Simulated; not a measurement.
Run report: Y$_{8}$Br$_{8}$O$_{7}$ (charge +2), nudged elastic band (part 1 of 3)

- system: Y$_{8}$Br$_{8}$O$_{7}$ (defect cell, 23 atoms in the cell, total charge +2)
- method: DFT PBEsol, scalar-relativistic, plane waves, PAW, no spin polarisation

The structure derives from a Materials Project entry. It belongs to a series of runs on one base structure; here: band between the two ends.

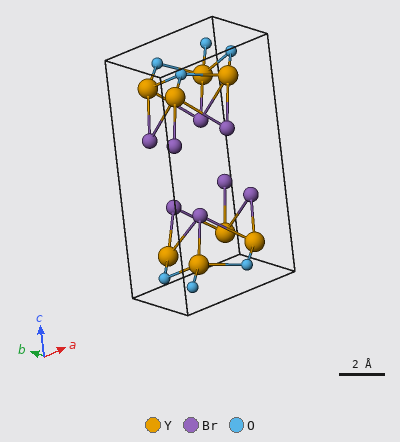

**Figure 1.** The starting structure (ball-and-stick view of the cell of the calculation, seen slightly off an axis). Near neighbours in the crystal (not all of them lie inside the picture): Y has 3 Br at 2.81 to 2.84 Å and 3 O at 2.19 to 2.25 Å; Y has 3 Br at 2.86 to 2.91 Å and 4 O at 2.22 to 2.40 Å; Br has 3 Y at 2.81 to 2.91 Å; O has 4 Y at 2.19 to 2.40 Å.

Summary

- outcome: converged
- barrier, forward: 0.596 eV
- barrier, backward: 0.596 eV
- electrons treated: 184
- hardware: 4 threads of Arm Neoverse V1, 24 GiB of memory available, shared host
- wall time: 29 min (CPU time 1.7 h)
- peak memory: 5.6 GiB

Notes

The order of the saddle point was not checked.

Input file
```yaml
crystal:
  lattice:
    - [3.7972118251, 6.5769638083, 0.0]
    - [7.5944236503, 0.0, 0.0]
    - [3.7972118251, 2.1923212694, -10.1611126299]
  atoms:
    - { symbol: "Y", position: [0.724681534, 0.724681534, 0.8259557316] }
    - { symbol: "Y", position: [0.7080670534, 0.2143779232, 0.8631774669] }
    - { symbol: "Y", position: [0.2143779232, 0.7080670534, 0.8631774669] }
    - { symbol: "Y", position: [0.2143778295, 0.2143778295, 0.8631775571] }
    - { symbol: "Y", position: [0.2864317588, 0.2864317588, 0.1407043573] }
    - { symbol: "Y", position: [0.2637159905, 0.7966396307, 0.1430042828] }
    - { symbol: "Y", position: [0.7966396307, 0.2637159905, 0.1430042828] }
    - { symbol: "Y", position: [0.7966397934, 0.7966397934, 0.1430041938] }
    - { symbol: Br, position: [0.8884729537, 0.8884729537, 0.3345806671] }
    - { symbol: Br, position: [0.8780045349, 0.4025999877, 0.3167952287] }
    - { symbol: Br, position: [0.4025999877, 0.8780045349, 0.3167952287] }
    - { symbol: Br, position: [0.4025997748, 0.4025997748, 0.3167953533] }
    - { symbol: Br, position: [0.1047149804, 0.1047149804, 0.6858556728] }
    - { symbol: Br, position: [0.1266949346, 0.6030472815, 0.6672107594] }
    - { symbol: Br, position: [0.6030472815, 0.1266949346, 0.6672107594] }
    - { symbol: Br, position: [0.6030473309, 0.6030473309, 0.6672107505] }
    - { symbol: O, position: [0.6441569301, 0.1356891162, 0.084464601] }
    - { symbol: O, position: [0.1356891162, 0.6441569301, 0.084464601] }
    - { symbol: O, position: [0.1356889626, 0.1356889626, 0.0844646113] }
    - { symbol: O, position: [0.3593924368, 0.3593924368, 0.9218228118] }
    - { symbol: O, position: [0.3875568018, 0.8422738998, 0.9278953942] }
    - { symbol: O, position: [0.8422738998, 0.3875568018, 0.9278953942] }
    - { symbol: O, position: [0.8422744858, 0.8422744858, 0.9278950522] }
total_charge: 2
basis:
  ecutwfc: 420
kpoints:
  mp_grid: { grid: [3, 3, 4] }
hamiltonian:
  xc: pbesol
scf:
  occupations: { method: gaussian, width: 0.05 }
output:
  forces: true
neb:
  images: 7
  f_tol: 0.05
  max_iterations: 5
  order_check: false
  final_atoms:
    - { symbol: "Y", position: [0.7033603701, 0.736283993, 0.8569957369] }
    - { symbol: "Y", position: [0.7033602082, 0.2033602082, 0.8569958279] }
    - { symbol: "Y", position: [0.2135682451, 0.7135682451, 0.859295621] }
    - { symbol: "Y", position: [0.236283993, 0.2033603701, 0.8569957369] }
    - { symbol: "Y", position: [0.2856221088, 0.2919328967, 0.1368224779] }
    - { symbol: "Y", position: [0.285622225, 0.785622225, 0.1368223793] }
    - { symbol: "Y", position: [0.7753184858, 0.2753184858, 0.1740442253] }
    - { symbol: "Y", position: [0.7919328967, 0.7856221088, 0.1368224779] }
    - { symbol: Br, position: [0.8969526597, 0.8733051288, 0.3327892916] }
    - { symbol: Br, position: [0.8969526185, 0.3969526185, 0.3327892989] }
    - { symbol: Br, position: [0.3952850033, 0.8952850033, 0.3141443567] }
    - { symbol: Br, position: [0.3733051288, 0.3969526597, 0.3327892916] }
    - { symbol: Br, position: [0.0974000088, 0.1219954822, 0.6832047641] }
    - { symbol: Br, position: [0.0974002265, 0.5974002265, 0.6832046393] }
    - { symbol: Br, position: [0.6115270409, 0.1115270409, 0.6654193583] }
    - { symbol: Br, position: [0.6219954822, 0.5974000088, 0.6832047641] }
    - { symbol: O, position: [0.6577255111, 0.1577255111, 0.0721049458] }
    - { symbol: O, position: [0.1406075477, 0.6406075477, 0.0781772261] }
    - { symbol: O, position: [0.1124432181, 0.1577260972, 0.0721045911] }
    - { symbol: O, position: [0.3643108798, 0.3558430965, 0.9155353969] }
    - { symbol: O, position: [0.3643110233, 0.8643110233, 0.9155353793] }
    - { symbol: O, position: [0.6577260972, 0.6124432181, 1.0721045911] }
    - { symbol: O, position: [0.8558430965, 0.8643108798, 0.9155353969] }
  climbing: false
```

Command:
```bash
dft run input.yaml --threads 4 --pin off --max-ram 9216MiB --backend cpu --events-out ev --progress --plain --runs-dir out
```

The program's output
```
Warning: neb: disabling space-group detection — the band's intermediate images generally break the endpoint symmetry, so no spatial operation reduces the k-mesh or symmetrises the density, except that a semilocal band can use its path's symmetry ahead of convergence; time reversal is kept, so that k and −k are solved as one point where they differ and the mesh holds both, and exact exchange and, on two spinor components, a DFT+U term hold to it where the run has them: on two components no moment then forms, and a state that bears one, which a typed moment (crystal.atoms[].spin; refused beside efield: under a hybrid functional) reaches, can lie lower, under hf by electronvolts; crystal.symmetry.detect: false (a key that needs symmetry detection or time reversal refuses this as the deck is read) with time_reversal: false beside it drops time reversal too
Engine: dft, aarch64-unknown-linux-gnu
Pseudopotentials: kind: paw
Pseudopotential: Y, paw, valence charge 11, recommended cutoff 420 eV (normal), Y.paw
Pseudopotential: Br, paw, valence charge 7, recommended cutoff 420 eV (normal), Br.paw
Pseudopotential: O, paw, valence charge 6, recommended cutoff 420 eV (normal), O.paw
Functional definition: PBEsol
  exchange = pbesol_x
  correlation = pbesol_c
parallel-image band execution: 4 concurrent image workers
NEB image 0
Crystal: 23 atoms, lattice volume = 507.530 Å³
Basis set: ecut = 420 eV, 9921 PW (Γ), exchange–correlation on 108×108×150 points (8 copies of the dense FFT grid, shifted against one another)
Bands: 115, of which v1, the nominal top of the filled ones, is band 92 counted from 1 (91 counted from 0)
Symmetry: 1 space group operations
k-points: 19 of 36 (time reversal used)
Non-local potential: Y, projectors of the file, l = 0: 3, l = 1: 2, l = 2: 2, l = 3: 1
Non-local potential: Br, projectors of the file, l = 0: 2, l = 1: 2, l = 2: 2
Non-local potential: O, projectors of the file, l = 0: 2, l = 1: 2, l = 2: 1
PAW form: soft (Blöchl's): semilocal exchange-correlation on the pseudo side does not see the compensation charge
PAW frozen core: Y, regenerated for the run's functional, and the local potential with it (the file was generated under x = pbe(κ = 0.804, μ = 0.2195149727645171), c = pbe(β = 0.06672455060314922))
PAW frozen core: Br, regenerated for the run's functional, and the local potential with it (the file was generated under x = pbe(κ = 0.804, μ = 0.2195149727645171), c = pbe(β = 0.06672455060314922))
PAW frozen core: O, regenerated for the run's functional, and the local potential with it (the file was generated under x = pbe(κ = 0.804, μ = 0.2195149727645171), c = pbe(β = 0.06672455060314922))
PAW one-centre angular grid: Y, 590 points (default); XC on 64 Gauss nodes
PAW one-centre angular grid: Br, 110 points (default); XC on 64 Gauss nodes
PAW one-centre angular grid: O, 110 points (default); XC on 64 Gauss nodes
Initial density: superposition of atomic densities (neutral atoms scaled as one to the charged cell's electrons: chi_scale 0, normalization atom), corrected by the library's trained network
Initial wavefunctions: pseudopotential atomic-orbital guess
Functional: x = pbesol(κ = 0.804, μ = 0.12345679012345678), c = pbesol(β = 0.046)
SCF iter   1: F=—  HF=-56242.579089 eV  |F-HF|=—  |Δ(HF+E_count)|=         —  Δρ=1.55e-2  dr2=6.01e0  ethr=1.77e-3  ⟨swp⟩=7.2  Hψ=9309  notcnv=0  defer=121
preconditioner: auto → Resta (q_TF=auto, 2.304 Å⁻¹)  ε∞=4.2  [insulator: Δε(μ)=1.984 eV  Ē_g=10.068 eV  σ=0.050 eV  W_gap=1.00  n_scr=102 (ndim 8)  ℏωp=18.1 eV  f_vac=0.077  D(μ)=0.00/eV (n_scr^D=0)  ε∞_Penn≈4.2]
SCF iter   2: F=—  HF=-56241.414106 eV  |F-HF|=—  |Δ(HF+E_count)|=    1.16e0  Δρ=6.56e-3  dr2=6.12e-1  ethr=1.77e-3  ⟨swp⟩=2.3  Hψ=3145  notcnv=0  defer=341
SCF iter   3: F=—  HF=-56241.270030 eV  |F-HF|=—  |Δ(HF+E_count)|=   1.44e-1  Δρ=3.56e-3  dr2=1.61e-1  ethr=3.32e-4  ⟨swp⟩=2.6  Hψ=2806  notcnv=0  defer=341
SCF iter   4: F=—  HF=-56241.241764 eV  |F-HF|=—  |Δ(HF+E_count)|=   2.83e-2  Δρ=2.32e-3  dr2=3.43e-2  ethr=8.75e-5  ⟨swp⟩=2.0  Hψ=3049  notcnv=0  defer=341
SCF iter   5: F=—  HF=-56241.239266 eV  |F-HF|=—  |Δ(HF+E_count)|=   2.50e-3  Δρ=7.05e-4  dr2=3.31e-3  ethr=1.86e-5  ⟨swp⟩=2.0  Hψ=3289  notcnv=0  defer=341
SCF iter   6: F=—  HF=-56241.240850 eV  |F-HF|=—  |Δ(HF+E_count)|=   1.58e-3  Δρ=5.39e-4  dr2=1.36e-3  ethr=1.80e-6  ⟨swp⟩=2.0  Hψ=3362  notcnv=0  defer=341
SCF iter   7: F=—  HF=-56241.240833 eV  |F-HF|=—  |Δ(HF+E_count)|=   1.72e-5  Δρ=1.57e-4  dr2=1.47e-4  ethr=7.37e-7  ⟨swp⟩=2.0  Hψ=3128  notcnv=0  defer=341
SCF iter   8: F=—  HF=-56241.240954 eV  |F-HF|=—  |Δ(HF+E_count)|=   1.21e-4  Δρ=3.68e-5  dr2=9.42e-6  ethr=8.00e-8  ⟨swp⟩=2.0  Hψ=3039  notcnv=0  defer=341
SCF iter   9: F=—  HF=-56241.241015 eV  |F-HF|=—  |Δ(HF+E_count)|=   6.13e-5  Δρ=9.25e-6  dr2=8.87e-7  ethr=5.12e-9  ⟨swp⟩=2.1  Hψ=3490  notcnv=0  defer=341
SCF iter  10: F=—  HF=-56241.241016 eV  |F-HF|=—  |Δ(HF+E_count)|=   1.54e-6  Δρ=3.03e-6  dr2=1.05e-7  ethr=4.82e-10  ⟨swp⟩=2.0  Hψ=2847  notcnv=0  defer=341
SCF iter  11: F=-56241.241016 eV  HF=-56241.241016 eV  |F-HF|=1.99e-9  |Δ(HF+E_count)|=   1.43e-7  Δρ=1.69e-6  dr2=2.07e-8  ethr=5.43e-11  ⟨swp⟩=5.0  Hψ=7249  notcnv=0
SCF 1 converged in 11 iterations: F = -56241.241016 eV  dr2 = 2.07e-8
  greatest PAW one-centre occupation: 0.993 electrons in one spin orbital (limit 2), on the Y atom at site 0 (counted from 0), in its partial waves of l = 0
NSCF: frozen V_eff on 19 k-points
NEB image 8
SCF iter   1: F=—  HF=-56242.579525 eV  |F-HF|=—  |Δ(HF+E_count)|=         —  Δρ=1.55e-2  dr2=6.01e0  ethr=1.77e-3  ⟨swp⟩=7.3  Hψ=9305  notcnv=0  defer=124
SCF iter   2: F=—  HF=-56241.414397 eV  |F-HF|=—  |Δ(HF+E_count)|=    1.17e0  Δρ=6.56e-3  dr2=6.11e-1  ethr=1.77e-3  ⟨swp⟩=2.3  Hψ=3145  notcnv=0  defer=341
SCF iter   3: F=—  HF=-56241.270225 eV  |F-HF|=—  |Δ(HF+E_count)|=   1.44e-1  Δρ=3.57e-3  dr2=1.61e-1  ethr=3.32e-4  ⟨swp⟩=2.6  Hψ=2806  notcnv=0  defer=341
SCF iter   4: F=—  HF=-56241.241794 eV  |F-HF|=—  |Δ(HF+E_count)|=   2.84e-2  Δρ=2.32e-3  dr2=3.44e-2  ethr=8.77e-5  ⟨swp⟩=2.0  Hψ=3053  notcnv=0  defer=341
SCF iter   5: F=—  HF=-56241.239259 eV  |F-HF|=—  |Δ(HF+E_count)|=   2.53e-3  Δρ=7.02e-4  dr2=3.29e-3  ethr=1.87e-5  ⟨swp⟩=2.0  Hψ=3291  notcnv=0  defer=341
SCF iter   6: F=—  HF=-56241.240855 eV  |F-HF|=—  |Δ(HF+E_count)|=   1.60e-3  Δρ=5.39e-4  dr2=1.35e-3  ethr=1.79e-6  ⟨swp⟩=2.0  Hψ=3362  notcnv=0  defer=341
SCF iter   7: F=—  HF=-56241.240833 eV  |F-HF|=—  |Δ(HF+E_count)|=   2.23e-5  Δρ=1.56e-4  dr2=1.46e-4  ethr=7.36e-7  ⟨swp⟩=2.0  Hψ=3128  notcnv=0  defer=341
SCF iter   8: F=—  HF=-56241.240950 eV  |F-HF|=—  |Δ(HF+E_count)|=   1.18e-4  Δρ=3.65e-5  dr2=9.32e-6  ethr=7.95e-8  ⟨swp⟩=2.0  Hψ=3039  notcnv=0  defer=341
SCF iter   9: F=—  HF=-56241.241015 eV  |F-HF|=—  |Δ(HF+E_count)|=   6.44e-5  Δρ=9.17e-6  dr2=8.79e-7  ethr=5.06e-9  ⟨swp⟩=2.0  Hψ=3439  notcnv=0  defer=341
SCF iter  10: F=—  HF=-56241.241016 eV  |F-HF|=—  |Δ(HF+E_count)|=   1.53e-6  Δρ=2.94e-6  dr2=1.02e-7  ethr=4.78e-10  ⟨swp⟩=2.0  Hψ=2846  notcnv=0  defer=341
SCF iter  11: F=-56241.241016 eV  HF=-56241.241016 eV  |F-HF|=2.60e-9  |Δ(HF+E_count)|=   1.41e-7  Δρ=1.25e-6  dr2=1.51e-8  ethr=5.43e-11  ⟨swp⟩=5.0  Hψ=7226  notcnv=0
SCF 2 converged in 11 iterations: F = -56241.241016 eV  dr2 = 1.51e-8
[... from here on the iterations of each SCF are left out, up to the last one ...]
NSCF: frozen V_eff on 19 k-points
NEB end point (image 0): max|allowed force component| = 1.241e-2 eV/Å (the criterion of neb.relax_end_points is 1.000e-2)
NEB end point (image 8): max|allowed force component| = 1.242e-2 eV/Å (the criterion of neb.relax_end_points is 1.000e-2)
NEB image 1
preconditioner: auto → Resta (q_TF=auto, 2.304 Å⁻¹)  ε∞=4.2  [insulator: Δε(μ)=2.059 eV  Ē_g=10.061 eV  σ=0.050 eV  W_gap=1.00  n_scr=102 (ndim 8)  ℏωp=18.1 eV  f_vac=0.077  D(μ)=0.00/eV (n_scr^D=0)  ε∞_Penn≈4.2]
SCF 3 converged in 11 iterations: F = -56241.070491 eV  dr2 = 4.77e-8
NEB image 2
preconditioner: auto → Resta (q_TF=auto, 2.304 Å⁻¹)  ε∞=4.2  [insulator: Δε(μ)=2.131 eV  Ē_g=10.046 eV  σ=0.050 eV  W_gap=1.00  n_scr=102 (ndim 8)  ℏωp=18.1 eV  f_vac=0.077  D(μ)=0.00/eV (n_scr^D=0)  ε∞_Penn≈4.2]
SCF 4 converged in 11 iterations: F = -56240.711627 eV  dr2 = 4.24e-8
NEB image 3
preconditioner: auto → Resta (q_TF=auto, 2.304 Å⁻¹)  ε∞=4.2  [insulator: Δε(μ)=2.175 eV  Ē_g=10.031 eV  σ=0.050 eV  W_gap=1.00  n_scr=102 (ndim 8)  ℏωp=18.1 eV  f_vac=0.078  D(μ)=0.00/eV (n_scr^D=0)  ε∞_Penn≈4.2]
SCF 5 converged in 11 iterations: F = -56240.377383 eV  dr2 = 3.68e-8
NEB image 4
preconditioner: auto → Resta (q_TF=auto, 2.304 Å⁻¹)  ε∞=4.2  [insulator: Δε(μ)=2.183 eV  Ē_g=10.025 eV  σ=0.050 eV  W_gap=1.00  n_scr=102 (ndim 8)  ℏωp=18.1 eV  f_vac=0.078  D(μ)=0.00/eV (n_scr^D=0)  ε∞_Penn≈4.2]
SCF 6 converged in 11 iterations: F = -56240.241674 eV  dr2 = 3.36e-8
NEB image 5
SCF 7 converged in 11 iterations: F = -56240.377382 eV  dr2 = 3.65e-8
NEB image 6
SCF 8 converged in 11 iterations: F = -56240.711627 eV  dr2 = 4.25e-8
NEB image 7
SCF 9 converged in 11 iterations: F = -56241.070490 eV  dr2 = 4.81e-8
NEB iter   1: max|band force component| = 1.689e0 eV/Å  barrier→ = 0.9993 eV  barrier← = 0.9993 eV  Δτ_max = 0.1990 Å  (99 SCF iters)
NEB image 1
Initial density: handed on by an earlier stage of this run
Initial wavefunctions: those handed on with the density
preconditioner: auto → Resta (q_TF=auto, 2.304 Å⁻¹)  ε∞=3.1  [insulator: Δε(μ)=2.185 eV  Ē_g=14.790 eV  σ=0.050 eV  W_gap=1.00  n_scr=102 (ndim 8)  ℏωp=21.4 eV  f_vac=0.090  D(μ)=0.00/eV (n_scr^D=0)  ε∞_Penn≈3.1]
SCF 10 converged in 10 iterations: F = -56241.095414 eV  dr2 = 9.64e-8
NEB image 2
preconditioner: auto → Resta (q_TF=auto, 2.304 Å⁻¹)  ε∞=3.1  [insulator: Δε(μ)=2.390 eV  Ē_g=14.789 eV  σ=0.050 eV  W_gap=1.00  n_scr=102 (ndim 8)  ℏωp=21.4 eV  f_vac=0.090  D(μ)=0.00/eV (n_scr^D=0)  ε∞_Penn≈3.1]
SCF 11 converged in 11 iterations: F = -56240.797313 eV  dr2 = 1.20e-8
NEB image 3
preconditioner: auto → Resta (q_TF=auto, 2.304 Å⁻¹)  ε∞=3.1  [insulator: Δε(μ)=2.618 eV  Ē_g=14.778 eV  σ=0.050 eV  W_gap=1.00  n_scr=102 (ndim 8)  ℏωp=21.4 eV  f_vac=0.089  D(μ)=0.00/eV (n_scr^D=0)  ε∞_Penn≈3.1]
SCF 12 converged in 11 iterations: F = -56240.498702 eV  dr2 = 1.02e-8
NEB image 4
preconditioner: auto → Resta (q_TF=auto, 2.304 Å⁻¹)  ε∞=3.1  [insulator: Δε(μ)=2.716 eV  Ē_g=14.772 eV  σ=0.050 eV  W_gap=1.00  n_scr=102 (ndim 8)  ℏωp=21.4 eV  f_vac=0.088  D(μ)=0.00/eV (n_scr^D=0)  ε∞_Penn≈3.1]
SCF 13 converged in 11 iterations: F = -56240.373082 eV  dr2 = 1.02e-8
NEB image 5
SCF 14 converged in 11 iterations: F = -56240.498702 eV  dr2 = 1.02e-8
NEB image 6
SCF 15 converged in 11 iterations: F = -56240.797313 eV  dr2 = 1.21e-8
NEB image 7
SCF 16 converged in 10 iterations: F = -56241.095414 eV  dr2 = 9.63e-8
NEB iter   2: max|band force component| = 8.709e-1 eV/Å  barrier→ = 0.8679 eV  barrier← = 0.8679 eV  Δτ_max = 0.0866 Å  (75 SCF iters)
[... from here on the SCF iterations and repeated set-up lines of each step are left out, up to the last step ...]
NEB image 1
SCF 17 converged in 9 iterations: F = -56241.155981 eV  dr2 = 7.37e-8
NEB image 2
SCF 18 converged in 9 iterations: F = -56240.931711 eV  dr2 = 8.52e-8
NEB image 3
SCF 19 converged in 10 iterations: F = -56240.709659 eV  dr2 = 1.09e-8
NEB image 4
SCF 20 converged in 10 iterations: F = -56240.620960 eV  dr2 = 1.64e-8
NEB image 5
SCF 21 converged in 10 iterations: F = -56240.709659 eV  dr2 = 1.08e-8
NEB image 6
SCF 22 converged in 9 iterations: F = -56240.931711 eV  dr2 = 8.51e-8
NEB image 7
SCF 23 converged in 9 iterations: F = -56241.155981 eV  dr2 = 7.61e-8
NEB iter   3: max|band force component| = 3.745e-1 eV/Å  barrier→ = 0.6201 eV  barrier← = 0.6201 eV  Δτ_max = 0.0196 Å  (66 SCF iters)
NEB image 1
SCF 24 converged in 7 iterations: F = -56241.164240 eV  dr2 = 3.11e-8
NEB image 2
SCF 25 converged in 7 iterations: F = -56240.948576 eV  dr2 = 8.08e-8
NEB image 3
SCF 26 converged in 8 iterations: F = -56240.728928 eV  dr2 = 1.62e-8
```
